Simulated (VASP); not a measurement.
## Optical-spectrum calculation of AgI (part 3 of 4)

AgI (2 atoms in the cell); Kohn-Sham DFT of a periodic cell, LAK, spin-orbit coupling, VASP PAW PBE potentials, materialsproject, no spin polarisation (VASP 6.6.1); cutoff 520 eV, 6×6×6 k-mesh, fermi-dirac of 0.1 eV. The structure derives from a Materials Project entry. It belongs to a series of runs on one base structure; here: volume scaled by 0.96.

Geometry of the input (Å; fractional positions):
```
0.0000  3.0428  3.0428
3.0428  0.0000  3.0428
3.0428  3.0428  0.0000
I  0.5000  0.5000  0.5000
Ag 0.0000  0.0000  0.0000
```

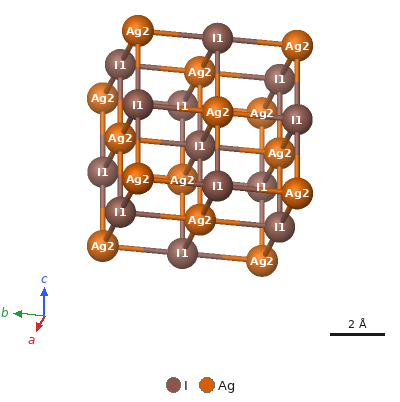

Fig. 1: The structure (ball-and-stick view of the cell 4 times as large as that of the calculation, set on its symmetry axes, seen at an oblique angle; atoms are numbered from 1 in the order of the input).

Parts of OUTCAR, continued:
```
  frequency dependent IMAGINARY DIELECTRIC FUNCTION (independent particle, no local field effects) current-current
     E(ev)      X         Y         Z        XY        YZ        ZX
  --------------------------------------------------------------------------------------------------------------
     0.00000    34.81034    34.81034    34.81034    -0.00000    -0.00000     0.00000
     0.60806     1.78770     1.78770     1.78770    -0.00000    -0.00000     0.00000
     1.21612     0.97397     0.97397     0.97397    -0.00000    -0.00000     0.00000
     1.82418     0.76572     0.76572     0.76572    -0.00000    -0.00000     0.00000
     2.43225     0.78891     0.78891     0.78891    -0.00000    -0.00000     0.00000
     3.04031     1.58429     1.58429     1.58429    -0.00000    -0.00000     0.00000
     3.64837     4.38632     4.38632     4.38632    -0.00000    -0.00000     0.00000
     4.25643    12.40963    12.40963    12.40963    -0.00000    -0.00000    -0.00000
     4.86449    12.19123    12.19123    12.19123    -0.00000    -0.00000     0.00000
     5.47255     4.96526     4.96526     4.96526     0.00000     0.00000    -0.00000
     6.08061     4.14175     4.14175     4.14175     0.00000     0.00000     0.00000
     6.68868     6.22154     6.22154     6.22154    -0.00000     0.00000    -0.00000
     7.29674     5.14457     5.14457     5.14457    -0.00000    -0.00000     0.00000
     7.90480     4.31664     4.31664     4.31664    -0.00000    -0.00000     0.00000
     8.51286     4.05363     4.05363     4.05363    -0.00000     0.00000     0.00000
     9.12092     4.15873     4.15873     4.15873     0.00000     0.00000    -0.00000
     9.72898     3.17024     3.17024     3.17024    -0.00000     0.00000    -0.00000
    10.33704     2.76514     2.76514     2.76514    -0.00000     0.00000    -0.00000
    10.94511     3.01934     3.01934     3.01934    -0.00000    -0.00000     0.00000
    11.55317     1.64903     1.64903     1.64903     0.00000     0.00000     0.00000
    12.16123     1.36111     1.36111     1.36111     0.00000    -0.00000     0.00000
    12.76929     1.31482     1.31482     1.31482    -0.00000     0.00000     0.00000
    13.37735     1.08488     1.08488     1.08488     0.00000    -0.00000    -0.00000
    13.98541     0.71845     0.71845     0.71845     0.00000     0.00000    -0.00000
    14.59347     0.93585     0.93585     0.93585    -0.00000    -0.00000     0.00000
    15.20154     0.97481     0.97481     0.97481    -0.00000     0.00000     0.00000
    15.80960     0.72434     0.72434     0.72434    -0.00000    -0.00000     0.00000
    16.41766     0.84674     0.84674     0.84674     0.00000    -0.00000     0.00000
    17.02572     0.85294     0.85294     0.85294    -0.00000    -0.00000    -0.00000
    17.63378     0.80180     0.80180     0.80180     0.00000    -0.00000    -0.00000
    18.24184     0.64424     0.64424     0.64424     0.00000     0.00000    -0.00000
    18.84990     0.54869     0.54869     0.54869    -0.00000    -0.00000     0.00000
    19.45797     0.51854     0.51854     0.51854    -0.00000    -0.00000    -0.00000
    20.06603     0.54195     0.54195     0.54195    -0.00000     0.00000     0.00000
    20.67409     0.48547     0.48547     0.48547     0.00000     0.00000     0.00000
    21.28215     0.44311     0.44311     0.44311     0.00000    -0.00000     0.00000
    21.89021     0.38374     0.38374     0.38374     0.00000    -0.00000     0.00000
    22.49827     0.30018     0.30018     0.30018    -0.00000     0.00000    -0.00000
    23.10634     0.33247     0.33247     0.33247     0.00000     0.00000     0.00000
    23.71440     0.32616     0.32616     0.32616     0.00000     0.00000    -0.00000
    24.32246     0.32608     0.32608     0.32608     0.00000     0.00000     0.00000
    24.93052     0.34025     0.34025     0.34025     0.00000    -0.00000     0.00000
    25.53858     0.35184     0.35184     0.35184     0.00000    -0.00000     0.00000
    26.14664     0.29319     0.29319     0.29319     0.00000     0.00000    -0.00000
    26.75470     0.23680     0.23680     0.23680    -0.00000     0.00000     0.00000
    27.36277     0.27501     0.27501     0.27501     0.00000     0.00000    -0.00000
    27.97083     0.27028     0.27028     0.27028    -0.00000    -0.00000     0.00000
    28.57889     0.26642     0.26642     0.26642    -0.00000     0.00000    -0.00000
    29.18695     0.31091     0.31091     0.31091     0.00000    -0.00000     0.00000
    29.79501     0.35610     0.35610     0.35610    -0.00000    -0.00000     0.00000
    30.40307     0.33735     0.33735     0.33735    -0.00000     0.00000    -0.00000
    31.01113     0.29296     0.29296     0.29296    -0.00000     0.00000    -0.00000
    31.61920     0.28670     0.28670     0.28670    -0.00000    -0.00000     0.00000
    32.22726     0.26728     0.26728     0.26728    -0.00000    -0.00000     0.00000
    32.83532     0.27803     0.27803     0.27803     0.00000     0.00000    -0.00000
    33.44338     0.24352     0.24352     0.24352     0.00000     0.00000     0.00000
    34.05144     0.27209     0.27209     0.27209     0.00000    -0.00000    -0.00000
    34.65950     0.23347     0.23347     0.23347    -0.00000    -0.00000     0.00000
    35.26756     0.25349     0.25349     0.25349     0.00000     0.00000     0.00000
    35.87563     0.19573     0.19573     0.19573    -0.00000    -0.00000     0.00000
    36.48369     0.20625     0.20625     0.20625     0.00000    -0.00000     0.00000
    37.09175     0.21713     0.21713     0.21713     0.00000    -0.00000     0.00000
    37.69981     0.21101     0.21101     0.21101    -0.00000     0.00000    -0.00000
    38.30787     0.17751     0.17751     0.17751    -0.00000    -0.00000    -0.00000
    38.91593     0.14372     0.14372     0.14372     0.00000    -0.00000     0.00000
    39.52399     0.07207     0.07207     0.07207     0.00000     0.00000    -0.00000
    40.13206     0.02701     0.02701     0.02701     0.00000     0.00000     0.00000
    40.74012     0.01122     0.01122     0.01122     0.00000     0.00000    -0.00000
    41.34818     0.00393     0.00393     0.00393     0.00000    -0.00000    -0.00000
    41.95624     0.00237     0.00237     0.00237     0.00000     0.00000    -0.00000
    42.56430     0.00185     0.00185     0.00185     0.00000     0.00000    -0.00000
    43.17236     0.00185     0.00185     0.00185    -0.00000    -0.00000    -0.00000
    43.78042     0.00165     0.00165     0.00165     0.00000    -0.00000     0.00000
    44.38849     0.00137     0.00137     0.00137     0.00000    -0.00000    -0.00000
    44.99655     0.00127     0.00127     0.00127     0.00000    -0.00000     0.00000
    45.60461     0.00123     0.00123     0.00123     0.00000     0.00000    -0.00000
    46.21267     0.00099     0.00099     0.00099     0.00000     0.00000    -0.00000
    46.82073     0.00098     0.00098     0.00098     0.00000     0.00000    -0.00000
    47.42879     0.00091     0.00091     0.00091     0.00000     0.00000    -0.00000
    48.03685     0.00090     0.00090     0.00090     0.00000    -0.00000    -0.00000
    48.64492     0.00082     0.00082     0.00082    -0.00000    -0.00000     0.00000
    49.25298     0.00044     0.00044     0.00044    -0.00000    -0.00000     0.00000
    49.86104     0.00025     0.00025     0.00025     0.00000    -0.00000    -0.00000
    50.46910     0.00022     0.00022     0.00022     0.00000     0.00000    -0.00000
    51.07716     0.00019     0.00019     0.00019     0.00000     0.00000    -0.00000
    51.68522     0.00017     0.00017     0.00017     0.00000     0.00000    -0.00000
    52.29328     0.00016     0.00016     0.00016     0.00000     0.00000    -0.00000
    52.90135     0.00014     0.00014     0.00014     0.00000     0.00000    -0.00000
    53.50941     0.00013     0.00013     0.00013     0.00000     0.00000    -0.00000
    54.11747     0.00012     0.00012     0.00012     0.00000     0.00000    -0.00000
    54.72553     0.00011     0.00011     0.00011     0.00000     0.00000    -0.00000
    55.33359     0.00010     0.00010     0.00010     0.00000     0.00000    -0.00000
    55.94165     0.00009     0.00009     0.00009     0.00000     0.00000    -0.00000
    56.54971     0.00009     0.00009     0.00009     0.00000     0.00000    -0.00000
    57.15778     0.00008     0.00008     0.00008     0.00000     0.00000    -0.00000
    57.76584     0.00007     0.00007     0.00007     0.00000     0.00000    -0.00000
    58.37390     0.00007     0.00007     0.00007     0.00000     0.00000    -0.00000
    58.98196     0.00006     0.00006     0.00006     0.00000     0.00000    -0.00000
    59.59002     0.00006     0.00006     0.00006     0.00000     0.00000    -0.00000
    60.19808     0.00006     0.00006     0.00006     0.00000     0.00000    -0.00000

  frequency dependent      REAL DIELECTRIC FUNCTION (independent particle, no local field effects) current-current
     E(ev)        X           Y           Z          XY          YZ          ZX
  --------------------------------------------------------------------------------------------------------------
     0.00000     6.28039     6.28039     6.28039    -0.00000    -0.00000     0.00000
     0.60806     6.35019     6.35019     6.35019    -0.00000    -0.00000     0.00000
     1.21612     6.58262     6.58262     6.58262    -0.00000    -0.00000     0.00000
     1.82418     7.04018     7.04018     7.04018    -0.00000    -0.00000     0.00000
     2.43225     7.92120     7.92120     7.92120    -0.00000    -0.00000     0.00000
     3.04031     9.53873     9.53873     9.53873    -0.00000    -0.00000     0.00000
     3.64837    13.08495    13.08495    13.08495    -0.00000    -0.00000     0.00000
     4.25643     8.43977     8.43977     8.43977     0.00000     0.00000    -0.00000
     4.86449    -0.70985    -0.70985    -0.70985    -0.00000    -0.00000    -0.00000
     5.47255    -0.30554    -0.30554    -0.30554    -0.00000     0.00000     0.00000
     6.08061     1.66485     1.66485     1.66485    -0.00000     0.00000    -0.00000
     6.68868     0.77303     0.77303     0.77303     0.00000     0.00000     0.00000
     7.29674    -0.24845    -0.24845    -0.24845     0.00000     0.00000    -0.00000
     7.90480     0.42387     0.42387     0.42387     0.00000     0.00000    -0.00000
     8.51286     0.53263     0.53263     0.53263    -0.00000     0.00000    -0.00000
     9.12092    -0.23381    -0.23381    -0.23381     0.00000     0.00000    -0.00000
     9.72898    -0.95798    -0.95798    -0.95798    -0.00000    -0.00000    -0.00000
    10.33704    -0.50626    -0.50626    -0.50626    -0.00000    -0.00000     0.00000
    10.94511    -1.00627    -1.00627    -1.00627     0.00000     0.00000    -0.00000
    11.55317    -1.13498    -1.13498    -1.13498     0.00000     0.00000    -0.00000
    12.16123    -0.68040    -0.68040    -0.68040     0.00000     0.00000     0.00000
    12.76929    -0.52289    -0.52289    -0.52289    -0.00000     0.00000    -0.00000
    13.37735    -0.58982    -0.58982    -0.58982     0.00000     0.00000    -0.00000
    13.98541    -0.16931    -0.16931    -0.16931     0.00000    -0.00000     0.00000
    14.59347     0.18108     0.18108     0.18108    -0.00000    -0.00000     0.00000
    15.20154    -0.02191    -0.02191    -0.02191     0.00000     0.00000    -0.00000
    15.80960     0.09414     0.09414     0.09414     0.00000     0.00000    -0.00000
    16.41766     0.16085     0.16085     0.16085    -0.00000    -0.00000    -0.00000
    17.02572     0.23387     0.23387     0.23387     0.00000     0.00000    -0.00000
    17.63378     0.10537     0.10537     0.10537     0.00000     0.00000     0.00000
    18.24184     0.16164     0.16164     0.16164    -0.00000     0.00000     0.00000
    18.84990     0.12200     0.12200     0.12200     0.00000     0.00000     0.00000
    19.45797     0.34286     0.34286     0.34286     0.00000     0.00000    -0.00000
    20.06603     0.21928     0.21928     0.21928     0.00000     0.00000    -0.00000
    20.67409     0.30590     0.30590     0.30590     0.00000     0.00000    -0.00000
    21.28215     0.37880     0.37880     0.37880     0.00000    -0.00000    -0.00000
    21.89021     0.33643     0.33643     0.33643     0.00000     0.00000     0.00000
    22.49827     0.42551     0.42551     0.42551     0.00000     0.00000    -0.00000
    23.10634     0.48762     0.48762     0.48762     0.00000     0.00000     0.00000
    23.71440     0.55667     0.55667     0.55667     0.00000     0.00000     0.00000
    24.32246     0.49810     0.49810     0.49810     0.00000     0.00000    -0.00000
    24.93052     0.54839     0.54839     0.54839    -0.00000     0.00000    -0.00000
    25.53858     0.57601     0.57601     0.57601    -0.00000     0.00000    -0.00000
    26.14664     0.51410     0.51410     0.51410     0.00000     0.00000    -0.00000
    26.75470     0.59941     0.59941     0.59941     0.00000     0.00000    -0.00000
    27.36277     0.61552     0.61552     0.61552    -0.00000    -0.00000    -0.00000
    27.97083     0.64917     0.64917     0.64917    -0.00000    -0.00000     0.00000
    28.57889     0.70288     0.70288     0.70288     0.00000     0.00000     0.00000
    29.18695     0.68333     0.68333     0.68333    -0.00000    -0.00000     0.00000
    29.79501     0.67537     0.67537     0.67537    -0.00000     0.00000    -0.00000
    30.40307     0.62610     0.62610     0.62610     0.00000     0.00000    -0.00000
    31.01113     0.60544     0.60544     0.60544    -0.00000    -0.00000     0.00000
    31.61920     0.67103     0.67103     0.67103     0.00000    -0.00000     0.00000
    32.22726     0.59771     0.59771     0.59771    -0.00000     0.00000    -0.00000
    32.83532     0.62204     0.62204     0.62204     0.00000     0.00000    -0.00000
    33.44338     0.63135     0.63135     0.63135     0.00000    -0.00000     0.00000
    34.05144     0.63897     0.63897     0.63897    -0.00000     0.00000     0.00000
    34.65950     0.63550     0.63550     0.63550    -0.00000     0.00000     0.00000
    35.26756     0.63437     0.63437     0.63437     0.00000     0.00000    -0.00000
    35.87563     0.61229     0.61229     0.61229     0.00000     0.00000    -0.00000
    36.48369     0.63458     0.63458     0.63458     0.00000     0.00000    -0.00000
    37.09175     0.62573     0.62573     0.62573     0.00000     0.00000    -0.00000
    37.69981     0.59840     0.59840     0.59840     0.00000     0.00000    -0.00000
    38.30787     0.59542     0.59542     0.59542     0.00000     0.00000    -0.00000
    38.91593     0.54333     0.54333     0.54333     0.00000     0.00000    -0.00000
    39.52399     0.55728     0.55728     0.55728    -0.00000    -0.00000    -0.00000
    40.13206     0.60034     0.60034     0.60034     0.00000     0.00000    -0.00000
    40.74012     0.63813     0.63813     0.63813     0.00000     0.00000    -0.00000
    41.34818     0.66986     0.66986     0.66986     0.00000     0.00000    -0.00000
    41.95624     0.69376     0.69376     0.69376     0.00000     0.00000    -0.00000
    42.56430     0.71249     0.71249     0.71249     0.00000     0.00000    -0.00000
    43.17236     0.72829     0.72829     0.72829     0.00000     0.00000    -0.00000
    43.78042     0.74156     0.74156     0.74156     0.00000     0.00000    -0.00000
    44.38849     0.75336     0.75336     0.75336     0.00000     0.00000    -0.00000
    44.99655     0.76417     0.76417     0.76417     0.00000     0.00000    -0.00000
    45.60461     0.77393     0.77393     0.77393     0.00000     0.00000    -0.00000
    46.21267     0.78262     0.78262     0.78262     0.00000     0.00000    -0.00000
    46.82073     0.79076     0.79076     0.79076     0.00000     0.00000    -0.00000
    47.42879     0.79849     0.79849     0.79849     0.00000     0.00000    -0.00000
    48.03685     0.80547     0.80547     0.80547     0.00000     0.00000    -0.00000
    48.64492     0.81177     0.81177     0.81177     0.00000     0.00000    -0.00000
    49.25298     0.81789     0.81789     0.81789     0.00000     0.00000    -0.00000
    49.86104     0.82393     0.82393     0.82393     0.00000     0.00000    -0.00000
    50.46910     0.82953     0.82953     0.82953     0.00000     0.00000    -0.00000
    51.07716     0.83479     0.83479     0.83479     0.00000     0.00000    -0.00000
    51.68522     0.83975     0.83975     0.83975     0.00000     0.00000    -0.00000
    52.29328     0.84444     0.84444     0.84444     0.00000     0.00000    -0.00000
    52.90135     0.84890     0.84890     0.84890     0.00000     0.00000    -0.00000
    53.50941     0.85313     0.85313     0.85313     0.00000     0.00000    -0.00000
    54.11747     0.85716     0.85716     0.85716     0.00000     0.00000    -0.00000
    54.72553     0.86101     0.86101     0.86101     0.00000     0.00000    -0.00000
    55.33359     0.86469     0.86469     0.86469     0.00000     0.00000    -0.00000
    55.94165     0.86820     0.86820     0.86820     0.00000     0.00000    -0.00000
    56.54971     0.87156     0.87156     0.87156     0.00000     0.00000    -0.00000
    57.15778     0.87478     0.87478     0.87478     0.00000     0.00000    -0.00000
    57.76584     0.87787     0.87787     0.87787     0.00000     0.00000    -0.00000
    58.37390     0.88084     0.88084     0.88084     0.00000     0.00000    -0.00000
    58.98196     0.88369     0.88369     0.88369     0.00000     0.00000    -0.00000
    59.59002     0.88642     0.88642     0.88642     0.00000     0.00000    -0.00000
    60.19808     0.88906     0.88906     0.88906     0.00000     0.00000    -0.00000

 Spin-Orbit-Coupling matrix elements

 Ion:    1  E_soc:     -0.2374286
 l=   1
     0.0000000    -0.0394838    -0.0394838
    -0.0394838     0.0000000    -0.0394838
    -0.0394838    -0.0394838     0.0000000
 l=   2
     0.0000000    -0.0000032     0.0000000    -0.0000032    -0.0000844
    -0.0000032     0.0000000    -0.0000633    -0.0000032    -0.0000211
     0.0000000    -0.0000633     0.0000000    -0.0000633     0.0000000
    -0.0000032    -0.0000032    -0.0000633     0.0000000    -0.0000211
    -0.0000844    -0.0000211     0.0000000    -0.0000211     0.0000000
 l=   3
     0.0000000     0.0000000     0.0000000     0.0000000     0.0000000     0.0000000     0.0000000
     0.0000000     0.0000000     0.0000000     0.0000000     0.0000000     0.0000000     0.0000000
     0.0000000     0.0000000     0.0000000     0.0000000     0.0000000     0.0000000     0.0000000
     0.0000000     0.0000000     0.0000000     0.0000000     0.0000000     0.0000000     0.0000000
     0.0000000     0.0000000     0.0000000     0.0000000     0.0000000     0.0000000     0.0000000
     0.0000000     0.0000000     0.0000000     0.0000000     0.0000000     0.0000000     0.0000000
     0.0000000     0.0000000     0.0000000     0.0000000     0.0000000     0.0000000     0.0000000

 Ion:    2  E_soc:     -0.0384291
 l=   1
     0.0000000    -0.0011038    -0.0011038
    -0.0011038     0.0000000    -0.0011038
    -0.0011038    -0.0011038     0.0000000
 l=   2
     0.0000000    -0.0010614     0.0000000    -0.0010614    -0.0042397
    -0.0010614     0.0000000    -0.0031798    -0.0010614    -0.0010599
     0.0000000    -0.0031798     0.0000000    -0.0031798     0.0000000
    -0.0010614    -0.0010614    -0.0031798     0.0000000    -0.0010599
    -0.0042397    -0.0010599     0.0000000    -0.0010599     0.0000000
 l=   3
     0.0000000     0.0000000     0.0000000     0.0000000     0.0000000     0.0000000     0.0000000
     0.0000000     0.0000000     0.0000000     0.0000000     0.0000000     0.0000000     0.0000000
     0.0000000     0.0000000     0.0000000     0.0000000     0.0000000     0.0000000     0.0000000
     0.0000000     0.0000000     0.0000000     0.0000000     0.0000000     0.0000000     0.0000000
     0.0000000     0.0000000     0.0000000     0.0000000     0.0000000     0.0000000     0.0000000
     0.0000000     0.0000000     0.0000000     0.0000000     0.0000000     0.0000000     0.0000000
     0.0000000     0.0000000     0.0000000     0.0000000     0.0000000     0.0000000     0.0000000

 total charge

# of ion       s       p       d       tot
------------------------------------------
    1        1.470   2.795   0.026   4.291
    2        0.249   0.152   9.352   9.754
--------------------------------------------------
tot          1.719   2.947   9.378  14.045

 magnetization (x)

# of ion       s       p       d       tot
------------------------------------------
    1        0.000   0.000  -0.000   0.000
    2        0.000  -0.000  -0.000   0.000
--------------------------------------------------
tot          0.000   0.000  -0.000   0.000

 magnetization (y)

# of ion       s       p       d       tot
------------------------------------------
    1        0.000   0.000  -0.000   0.000
    2        0.000  -0.000   0.000   0.000
--------------------------------------------------
tot          0.000   0.000  -0.000   0.000

 magnetization (z)

# of ion       s       p       d       tot
------------------------------------------
    1        0.000   0.000   0.000   0.000
    2        0.000   0.000  -0.000   0.000
--------------------------------------------------
tot          0.000   0.000  -0.000   0.000
```

Run time: the VASP run behind this (2 atoms in its input) took 19 min (wall time) on one MPI rank of Intel Xeon Platinum 8375C (Ice Lake). Launch command: `mpirun -np 1 vasp_ncl > vasp.out`. The host was shared with other jobs, which can slow a run.
